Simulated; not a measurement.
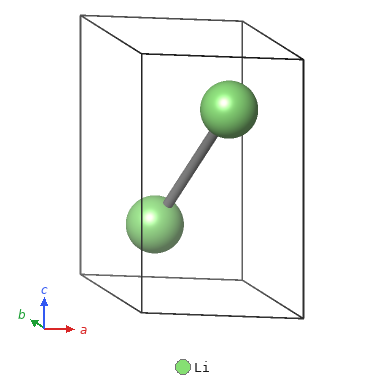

System: Li, space group P6_3/mmc (No. 194). The picture shows the cell.

Structure:
```
CELL_PARAMETERS angstrom
3.11100 0.00000 0.00000
-1.55550 2.69421 0.00000
0.00000 0.00000 5.09300
ATOMIC_POSITIONS crystal
Li 0.33333 0.66667 0.25000
Li 0.66667 0.33333 0.75000
```

Calculation: deformation of a crystal at fixed volume, lengths along the axis scaled against those across it, fractional coordinates fixed, by plane-wave density functional theory with PAW datasets, free energies less that of the undisturbed cell, pressure positive in compression; scalar-relativistic. Level: r2SCAN, no spin polarisation.

| setting | value |
| --- | --- |
| wave cutoff | 500 eV |
| k mesh | 18×18×10 |
| occupations | Gaussian |
| smearing width | 0.15 eV |
| k shift | (0, 0, 0) (mesh steps) |
| start | as given |
| path | axial |
| axis direction | (0, 0, 1) (Cartesian unit vector) |

Predict the energy change and pressure against relative axial ratio. The relative axial ratio takes the values 0.80, 0.85, 0.92, 0.96, 1.00, 1.05, 1.10, 1.20, 1.30.

The energy change is 37 meV/atom at relative axial ratio 0.80 and 105 meV/atom at 1.30; the lowest computed point is at relative axial ratio 1.00 (0 meV/atom). The pressure goes from −0.144 GPa at relative axial ratio 0.80 to 0.311 GPa at 1.30, not monotonically, with a low of −0.215 GPa at 1.00, and changes sign near 1.21.

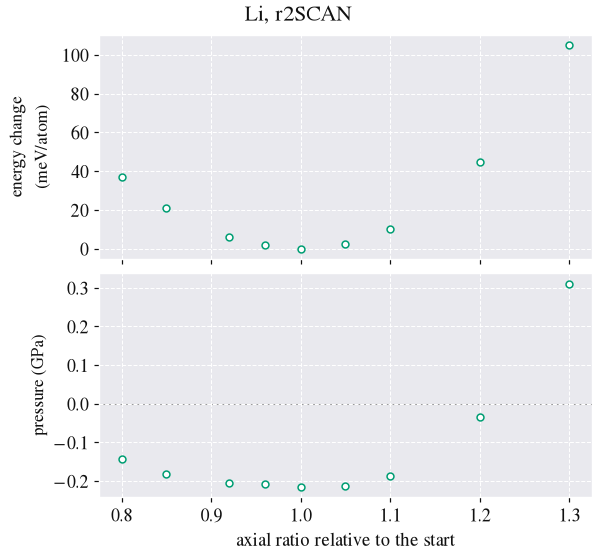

Limits of the calculation: reference crystal is not relaxed; the atomic fractions, and in a volume scan the shape, are frozen while scaling, which makes layered, chain and framework solids too stiff.

Run times: 9 of the runs behind this (r2SCAN single point; inputs of 2 atoms) needed 3.5 to 4.3 s of wall time each (median 3.7 s), on one thread of Intel Xeon 6975P-C (Granite Rapids). Launch command: `dft run input.yaml --threads 1 --pin off --max-ram 2560MiB --backend cpu --events-out ev --progress --plain --runs-dir out`. The hosts were shared, and the program was a development build.
